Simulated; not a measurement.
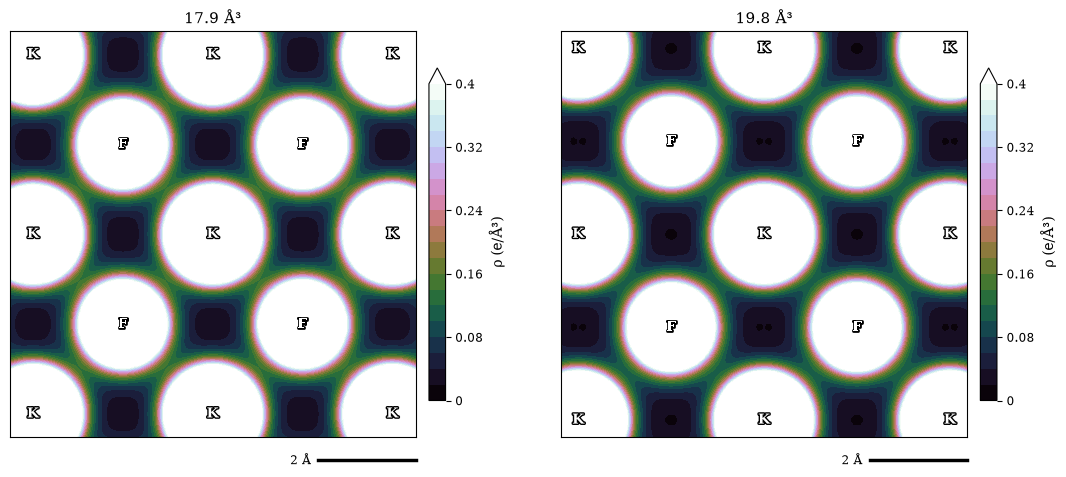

KF. The valence pseudo-density of cells scaled evenly to different volumes (given per atom above each panel), on the (101) plane of each (indices in the axes of the cell below), at one length scale and on one colour scale.

These are results of an electronic-structure code, Kohn-Sham DFT of a periodic cell, PBEsol, built-in PAW, not measurements.

The density is the valence pseudo-density of a PAW calculation; it isn't the true density close to the nuclei.

The largest cell:

```cif
data_structure
_symmetry_space_group_name_H-M 'P 1'
_symmetry_Int_Tables_number 1
_cell_length_a 3.8283
_cell_length_b 3.8283
_cell_length_c 3.8283
_cell_angle_alpha 60.000
_cell_angle_beta 60.000
_cell_angle_gamma 60.000
_cell_volume 39.67
loop_
_atom_site_label
_atom_site_type_symbol
_atom_site_fract_x
_atom_site_fract_y
_atom_site_fract_z
_atom_site_occupancy
K1 K 0.00000 0.00000 0.00000 1
F1 F 0.50000 0.50000 0.50000 1
```

| volume (Å³/atom) | K–F contact in the plane (Å) | ρ at its midpoint (e/Å³) | pressure (GPa) | gap on the mesh (eV) | 
| --- | --- | --- | --- | --- |
| 17.93 | 2.617 | 0.142 | 1.5 | 6.37 | 
| 18.31 | 2.636 | ? | ? | ? | 
| 19.84 | 2.707 | 0.115 | −1.7 | 5.86 | 

**Estimate the missing row, and compare with the calculation.**

Over the known rows ln ρ falls by 2.34 per Å of K–F distance (the line through the two), which gives 0.136 e/Å³ at 2.636 Å; the calculation gives 0.136 e/Å³. For the pressure, a straight line in volume between the neighbouring rows gives 0.9 GPa; the calculation gives 0.7. For the gap on the mesh, a straight line in volume between the neighbouring rows gives 6.27 eV; the calculation gives 6.25.

Timing: 3 timed runs behind this (PBEsol single point; inputs of 2 atoms) needed 1.5 s of wall time each, on 2 threads of Arm Neoverse N1. Launch command: `dft run input.yaml --threads 2 --pin off --max-ram 5632MiB --backend cpu --events-out ev --progress --plain --runs-dir out`. The hosts were shared, and the program was a development build.
